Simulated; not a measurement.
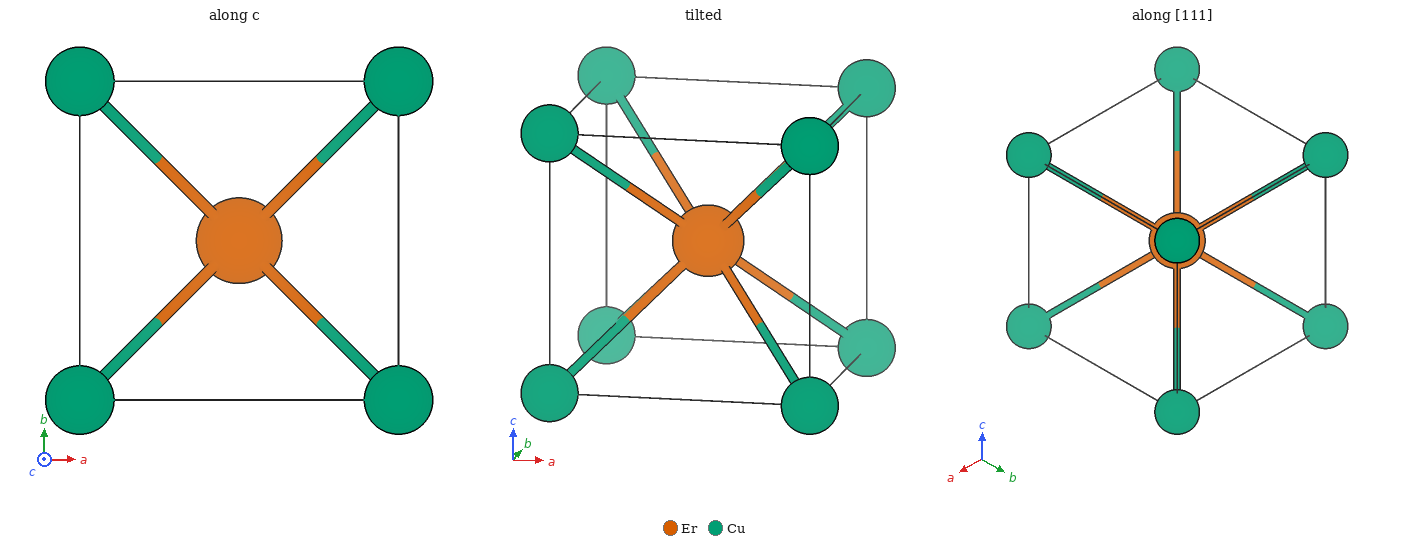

We look at a ball-and-stick model of the crystal along the c axis, slightly off an axis and along [111]. The parallelepiped is the conventional unit cell.

Cell parameters: a = 3.38 Å, b = 3.38 Å, c = 3.38 Å, α = 90.00°, β = 90.00°, γ = 90.00°.

The composition is ErCu.

**Space group?**

Pm-3m (No. 221), with Er on 1b and Cu on 1a.

**Which textbook structure type do you recognise?**

Caesium chloride (CsCl, B2) type.

**To which atoms is each Er bonded?**

Eight Cu in a cubic arrangement at about 2.9 Å.

**What extended units do the bonds make?**

The bonds build a three-dimensional framework.

Source of the structure: a structure as deposited in the Crystallography Open Database. The cell was then strained or its atoms displaced on purpose. An electronic-structure calculation with the program was run on it.

At this level of theory the cell isn't at rest (compressed, at 6 GPa), so its distances can differ from those at equilibrium, the more so the softer the solid.

The run behind this (2 atoms in its input) took 4.7 min of wall time on one thread (processor not recorded). The program was a development build.
